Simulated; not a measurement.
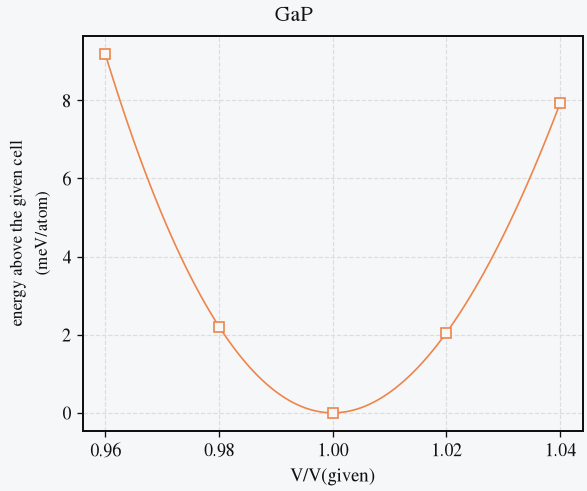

The picture above shows the energy above the given cell against V/V(given) for GaP, space group F-43m (No. 216).

Starting cell:
```
CELL_PARAMETERS angstrom
0.00000 2.71924 2.71924
2.71924 0.00000 2.71924
2.71924 2.71924 0.00000
ATOMIC_POSITIONS crystal
Ga 0.00000 0.00000 0.00000
P 0.75000 0.75000 0.75000
```

Method: plane-wave density functional theory, PAW datasets, Gaussian smearing 0.05 eV: equation of state, the given cell scaled in volume with shape and atoms relaxed at each volume; third-order Birch-Murnaghan fit. Level: PBEsol, no spin polarisation.

PAW set soft_2; wave cutoff 420 eV; k mesh 10×10×10; symmetry use detected.

V(given) is 20.11 Å³/atom.

This calculation gives: equilibrium volume 20.11 Å³/atom and bulk modulus 84.9 GPa.

Now Ga is replaced by B on all its sites, which gives BP in the same structure. The second calculation uses k mesh 12×12×12. What happens?

The equilibrium volume falls from 20.11 to 11.54 Å³/atom (−43 %) and the bulk modulus rises from 84.9 to 169.5 GPa (+100 %).

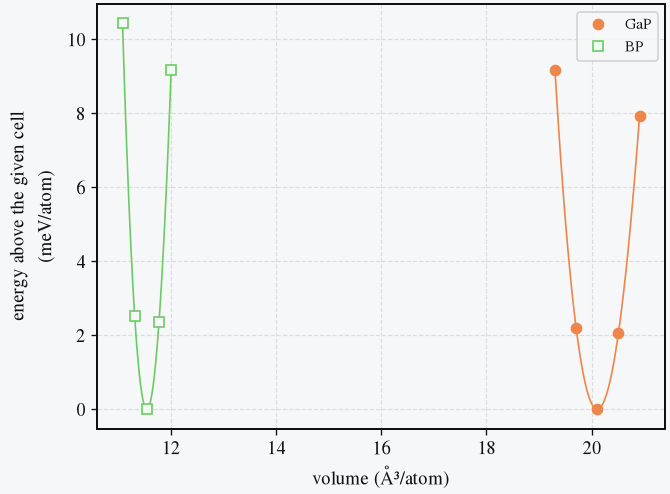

The two results together.

V0 and the bulk modulus come from third-order Birch–Murnaghan fits.

Time and hardware: 10 of the runs behind this (PBEsol single point; inputs of 2 atoms) took 0.72 to 6.1 s of wall time each (median 1.3 s), on 4 threads (processor not recorded). The program was a development build.
